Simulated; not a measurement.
System: ZnSnO₃, space group R-3 (No. 148).

Input of the run:
```
crystal:
  lattice:
    - [2.6538300993, 1.5321895222, 4.6752209379]
    - [-2.6538300993, 1.5321895222, 4.6752209379]
    - [0.0, -3.0643790445, 4.6752209378]
  atoms:
    - { symbol: Zn, position: [0.3650142494, 0.3650142494, 0.3650142494] }
    - { symbol: Zn, position: [0.6349857506, 0.6349857506, 0.6349857506] }
    - { symbol: Sn, position: [0.1491815901, 0.1491815901, 0.1491815901] }
    - { symbol: Sn, position: [0.8508184099, 0.8508184099, 0.8508184099] }
    - { symbol: O, position: [0.0496363304, 0.4463640073, 0.7576494619] }
    - { symbol: O, position: [0.7576494619, 0.0496363304, 0.4463640073] }
    - { symbol: O, position: [0.4463640073, 0.7576494619, 0.0496363304] }
    - { symbol: O, position: [0.9503636696, 0.5536359927, 0.2423505381] }
    - { symbol: O, position: [0.5536359927, 0.2423505381, 0.9503636696] }
    - { symbol: O, position: [0.2423505381, 0.9503636696, 0.5536359927] }
kpoints:
  mp_grid: { grid: [4, 4, 4] }
hamiltonian:
  xc: pbesol
scf:
  occupations: { method: fixed }
phonons:
  method: dfpt
  dielectric: true
  qpoints: [[0, 0, 0]]
  rigid_motions: translations
```

Launched with:
```bash
dft run input.yaml --threads 4 --pin off --max-ram 6451MiB --backend cpu --events-out ev --progress --plain --runs-dir out
```

Computed with an electronic-structure code: perturbation theory at the zone centre of a relaxed insulator, optical modes (intensities summed over a level), dielectric tensors and Born charges, a negative frequency is imaginary, spin-unpolarised plane waves. Level: PBEsol.

```json
{"setting": "periodic directions", "value": "3"}
{"setting": "potentials", "value": "PAW"}
{"setting": "wave cutoff", "value": "420 eV"}
{"setting": "k mesh", "value": "4×4×4"}
```

What does the calculation give for the infrared spectrum of the zone-centre phonons?

The strongest infrared line is at 442.5 cm⁻¹, followed by 294.1 (65 % of it), 483.7 (35 % of it) and 164.7 (28 % of it).

```json
{"frequency (cm⁻¹)": "113.1", "degeneracy": "1", "infrared ((debye/Å)²/amu)": "0"}
{"frequency (cm⁻¹)": "162.8", "degeneracy": "2", "infrared ((debye/Å)²/amu)": "0"}
{"frequency (cm⁻¹)": "162.9", "degeneracy": "1", "infrared ((debye/Å)²/amu)": "0"}
{"frequency (cm⁻¹)": "164.7", "degeneracy": "1", "infrared ((debye/Å)²/amu)": "15.8"}
{"frequency (cm⁻¹)": "169.8", "degeneracy": "2", "infrared ((debye/Å)²/amu)": "2.32"}
{"frequency (cm⁻¹)": "227.6", "degeneracy": "2", "infrared ((debye/Å)²/amu)": "0"}
{"frequency (cm⁻¹)": "282.0", "degeneracy": "2", "infrared ((debye/Å)²/amu)": "0"}
{"frequency (cm⁻¹)": "294.1", "degeneracy": "2", "infrared ((debye/Å)²/amu)": "36.8"}
{"frequency (cm⁻¹)": "318.7", "degeneracy": "1", "infrared ((debye/Å)²/amu)": "10.4"}
{"frequency (cm⁻¹)": "372.6", "degeneracy": "1", "infrared ((debye/Å)²/amu)": "0"}
{"frequency (cm⁻¹)": "411.6", "degeneracy": "2", "infrared ((debye/Å)²/amu)": "0"}
{"frequency (cm⁻¹)": "442.5", "degeneracy": "2", "infrared ((debye/Å)²/amu)": "56.5"}
{"frequency (cm⁻¹)": "483.7", "degeneracy": "1", "infrared ((debye/Å)²/amu)": "20"}
{"frequency (cm⁻¹)": "500.4", "degeneracy": "2", "infrared ((debye/Å)²/amu)": "12.3"}
{"frequency (cm⁻¹)": "521.2", "degeneracy": "1", "infrared ((debye/Å)²/amu)": "0"}
{"frequency (cm⁻¹)": "568.4", "degeneracy": "1", "infrared ((debye/Å)²/amu)": "0.329"}
{"frequency (cm⁻¹)": "598.3", "degeneracy": "2", "infrared ((debye/Å)²/amu)": "0"}
{"frequency (cm⁻¹)": "606.6", "degeneracy": "1", "infrared ((debye/Å)²/amu)": "0"}
```

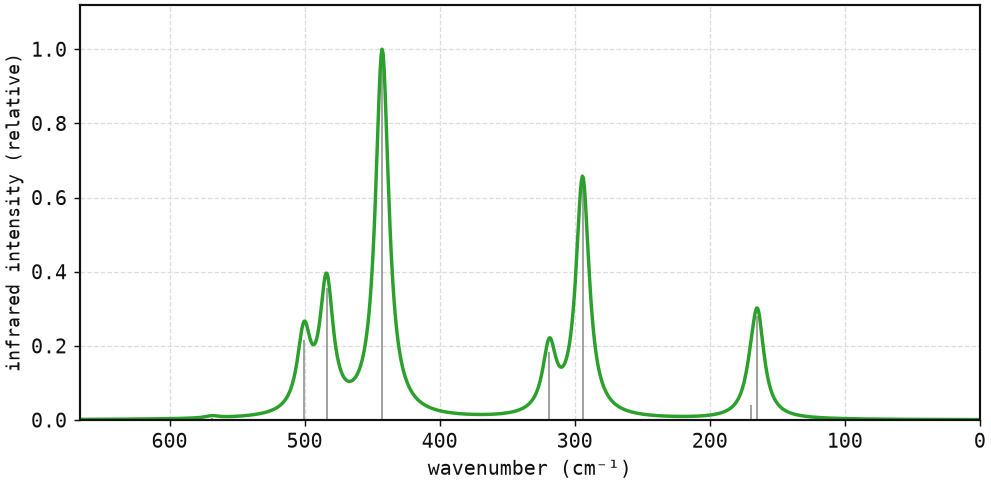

Lines are broadened by Lorentzians of 12 cm⁻¹ full width; the spectrum is scaled to its strongest line. These are zero-field (TO) frequencies; inactive modes don't show.

Caveats: response not fully shown to be converged on the k mesh.

Run time: the PBEsol phonon run behind this took 2.4 min (wall time) on 4 threads of Arm Neoverse V1, with a peak memory of 1.4 GiB. The host was shared with other jobs. The program was a development build.
